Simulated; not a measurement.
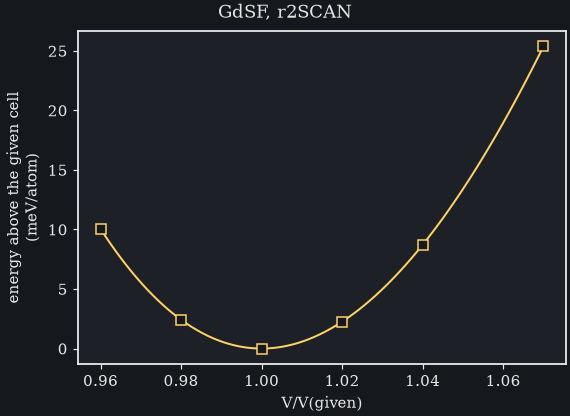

Plotted: energy above the given cell against V/V(given) for GdSF, space group P4/nmm (No. 129).

Cell as given: a = 3.835 Å, b = 3.835 Å, c = 6.861 Å, α = 90.00°, β = 90.00°, γ = 90.00°; 6 atoms.

Method: plane-wave density functional theory, PAW datasets, Gaussian smearing 0.05 eV: equation of state, the given cell scaled in volume with shape and atoms relaxed at each volume (as far as symmetry leaves them free); third-order Birch-Murnaghan fit. Level: r2SCAN, collinear spin. The state reached is ferromagnetic.

| setting | value |
| --- | --- |
| PAW set | soft_2 |
| wave cutoff | 500 eV |
| k mesh | 6×6×4 |
| symmetry use | detected |

V(given) is 16.82 Å³/atom.

This calculation gives: equilibrium volume 16.82 Å³/atom and bulk modulus 111 GPa.

Now the level changes from r2SCAN to PBE, Hubbard U_eff: Gd 6 eV, each curve being scaled from that level's own relaxed cell. The second calculation uses wave cutoff 420.0 eV. What happens?

The equilibrium volume rises from 16.82 to 17.17 Å³/atom (+2.1 %) and the bulk modulus falls from 111 to 102 GPa (−8.1 %).

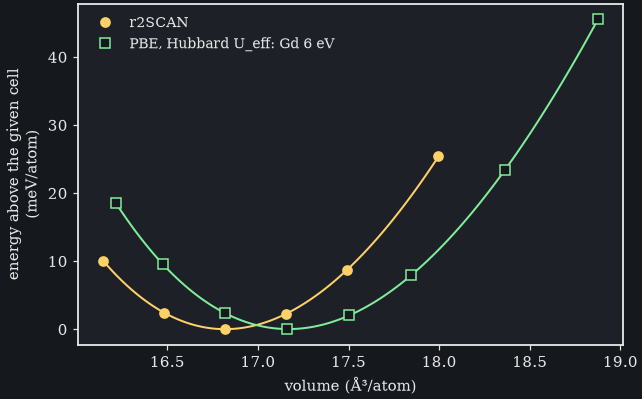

The two results together.

For r2SCAN, limits of the calculation: not tested for a lower state.

For PBE, Hubbard U_eff: Gd 6 eV, limits of the calculation: not tested for a lower state; state of the open shells carried from another run.

V0 and the bulk modulus come from third-order Birch–Murnaghan fits.

Time and hardware: 14 of the runs behind this (inputs of 6 atoms) needed 30 to 45 s of wall time each (median 37 s), on 4 threads of Arm Neoverse V1 or Intel Xeon Platinum 8488C (Sapphire Rapids). For example: PBE+U fixed-volume relaxation (7 runs), 30 to 41 s each; r2SCAN fixed-volume relaxation (5 runs), 33 to 45 s each. Each time covers all that its run computed. The hosts were shared with other jobs. The program was a development build.
